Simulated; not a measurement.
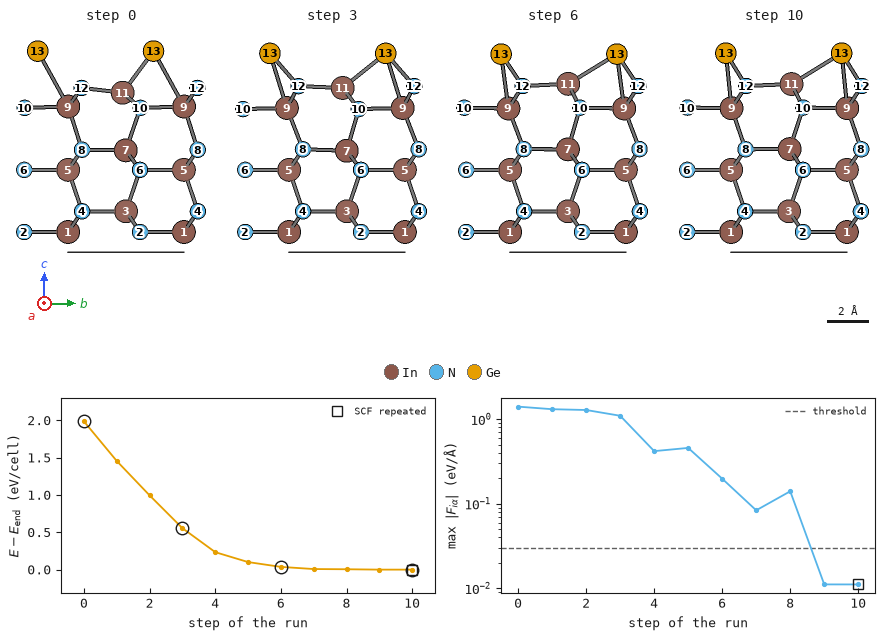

Frames of a constrained relaxation of a slab of composition In6GeN6 (cut from the P6_3mc phase), marked on the history of the run. Style: ball-and-stick. Shown: the cell of the calculation, outlined in the plane, without the vacuum, along the a axis.

Case: Ge put at a hollow In-N-N site. The slab is the (1 0 0) face of InN with Ge on it. 6 atoms are held fixed.

Level of theory: DFT r2SCAN, scalar-relativistic, plane waves, PAW. Set-up: plane-wave cutoff 500 eV; k-point mesh 8 × 5 × 1; occupations gaussian; smearing width 0.05 eV; collinear spin; dipole correction; atoms relaxed in a fixed cell; force threshold 0.03 eV/Å; at most 70 steps.

Question: Describe the path.

Answer: Ge13 moves most: 1.38 Å within the plane. Largest moves by element: Ge 1.38 Å, In 0.52 Å, N 0.12 Å. The cell stays as it was. Near-neighbour distances that change, for instance: N12–Ge13 2.893 → 1.906 Å, In11–Ge13 2.627 → 2.909 Å, In11–N12 2.042 → 2.245 Å, In9–N12 2.104 → 2.209 Å. New near contacts form: N12–Ge13 (2.89 → 1.91 Å). Among the angles between lasting bonds that change: N12–In11–Ge13 119.1° → 150.8°, In7–N10–In11 101.5° → 115.0°, N10–In11–N12 117.0° → 103.9°. The energy falls by 1.985 eV per cell of the calculation in 9 accepted moves (10 points after the start). Largest force component left free by the constraints: 1.4 eV/Å at the start, 0.011 eV/Å at the end. 1 step only repeated the SCF at the same geometry. The program noted that the starting moments weren't kept. The run took 43 min on 4 threads of Arm Neoverse V1, on a shared host, peak memory 3.6 GiB. From step 0 to 3: Ge13 moves most (0.57 Å), energy −1.431 eV per cell of the calculation. From step 3 to 6: Ge13 moves most (0.56 Å), energy −0.518 eV per cell of the calculation. From step 6 to 10: Ge13 moves most (0.33 Å), energy −36.5 meV per cell of the calculation.

Limits of the set-up: the periodic images lie only 3.5 Å apart, so the values are limited by the cell's size.
